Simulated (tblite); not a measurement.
Run report: FeS₂, single-point calculation

- system: FeS₂ (12 atoms in the cell)
- method: GFN2-xTB tight binding on a periodic cluster of cells at the zone centre (tblite 0.8.0)

The structure derives from a Materials Project entry. The geometry comes from this level: r2SCAN (a point of a series of volumes). It belongs to a series of runs on one base structure; here: volume +12%.

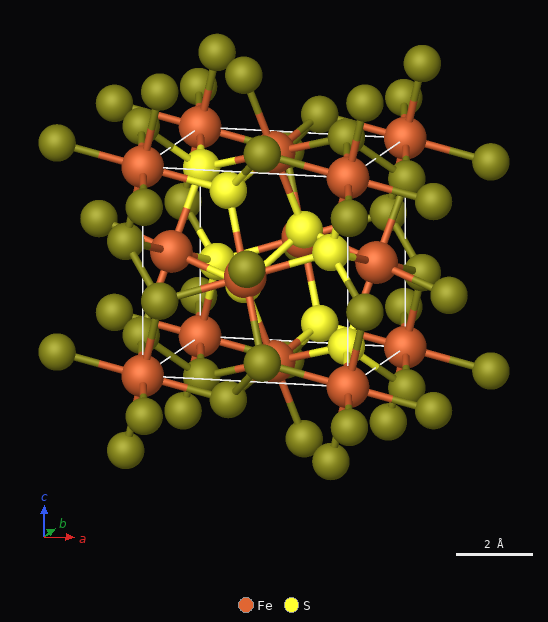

The structure as given in the input (ball-and-stick view of the cell of the calculation, seen slightly off an axis; neighbours outside the cell are drawn fainter). Near neighbours in the crystal (not all of them lie inside the picture): Fe has 6 S at 2.35 Å; S has 3 Fe at 2.35 Å and 1 S at 2.24 Å.

### Input
```python
import json
from ase import Atoms
from ase.build import make_supercell
from ase.units import Bohr, GPa, Hartree
from tblite.interface import Calculator

atoms = Atoms(['Fe', 'Fe', 'Fe', 'Fe', 'S', 'S', 'S', 'S', 'S', 'S', 'S', 'S'],
              cell=[[5.61102132, 0.0, 0.0], [0.0, 5.61102132, 0.0], [0.0, 0.0, 5.61102132]],
              scaled_positions=[[0.0, 0.5, 0.5], [0.5, 0.5, 0.0], [0.5, 0.0, 0.5], [0.0, 0.0, 0.0], [0.384993141, 0.115006859, 0.884993141], [0.115006859, 0.884993141, 0.384993141], [0.884993141, 0.384993141, 0.115006859], [0.615006859, 0.615006859, 0.615006859], [0.384993141, 0.384993141, 0.384993141], [0.115006859, 0.615006859, 0.884993141], [0.884993141, 0.115006859, 0.615006859], [0.615006859, 0.884993141, 0.115006859]],
              pbc=True)
cluster = make_supercell(atoms, [[2, 0, 0], [0, 2, 0], [0, 0, 2]])
calc = Calculator('GFN2-xTB', cluster.numbers, cluster.positions / Bohr, lattice=cluster.cell[:] / Bohr, periodic=cluster.pbc)
calc.set('temperature', 0.02 / Hartree)
calc.set('max-iter', 150)
res = calc.singlepoint()
levels = res.get('orbital-energies') * Hartree
nv = round(res.get('orbital-occupations').sum() / 2)
cells = len(cluster) // len(atoms)
out = {'energy_per_cell': res.get('energy') * Hartree / cells, 'homo': levels[nv - 1], 'lumo': levels[nv],
       'stress': (-res.get('virial') * Hartree / cluster.get_volume() / GPa).tolist(), 'charges': res.get('charges')[:len(atoms)].tolist(), 'electrons': 2 * nv / cells}
json.dump(out, open('results.json', 'w'))
for key, value in out.items():
    print(key, value)
```

Run on 1 thread of Arm Neoverse V1, 24 GiB of memory available, shared host.

Launched with:
```bash
python run.py
```

### Log
```
------------------------------------------------------------
  cycle        total energy    energy error   density error
------------------------------------------------------------
      1     -311.6544300232  -3.1212984E+02   4.0670780E-01
      2     -272.0438324153   3.9610598E+01   3.0257615E-01
      3      84.64157856301   3.5668541E+02   5.5877430E-01
      4     -214.8611971989  -2.9950278E+02   2.9616179E-01
      5     -302.7646171486  -8.7903420E+01   1.3442164E-01
      6     -312.7892455911  -1.0024628E+01   5.5974589E-02
      7     -314.4447631412  -1.6555176E+00   1.3898359E-02
      8     -314.5518267370  -1.0706360E-01   1.2245880E-02
      9     -314.5473167095   4.5100275E-03   9.9714995E-03
     10     -314.5964175105  -4.9100801E-02   1.1217908E-03
     11     -314.5966039870  -1.8647655E-04   1.1761535E-03
     12     -314.5960811608   5.2282620E-04   1.0008889E-03
     13     -314.5963957329  -3.1457213E-04   6.8251896E-04
     14     -314.5966816400  -2.8590701E-04   2.3800557E-04
     15     -314.5967171879  -3.5547987E-05   8.5089310E-05
     16     -314.5967147410   2.4469574E-06   9.9216052E-05
     17     -314.5967180485  -3.3075166E-06   4.9300625E-05
     18     -314.5967193130  -1.2645107E-06   1.0566950E-05
     19     -314.5967193580  -4.5034028E-08   4.1248486E-06
------------------------------------------------------------

 total:                                  16.024 sec
energy_per_cell -1070.0765965564055
homo -10.947301172935859
lumo -10.03838829745434
stress [[-33.31014903034498, 5.991204764832614e-06, 5.991204640422179e-06], [5.9912047642532775e-06, -33.31014903034484, 5.9912047122442424e-06], [5.991204640100417e-06, 5.9912047122946e-06, -33.31014903034444]]
charges [0.638312417004882, 0.6383124170050971, 0.6383124170044774, 0.6378941797639883, -0.3192149261103105, -0.3192149261103222, -0.3192149261103807, -0.31922338945322104, -0.31920465891729166, -0.3192210459623389, -0.31922104596230794, -0.31922104596229034]
electrons 80.0
```

### Key numbers

| quantity | value |
| --- | --- |
| outcome | converged |
| space group (tolerance 0.01 Å) | Pa-3 (205) |
| electrons treated | 80 |
| total energy | −1070.0766 eV |
| band gap | 0.91 eV |
| pressure | −33.31 GPa |
| wall time | 17 s |
| peak memory | 0.19 GiB |
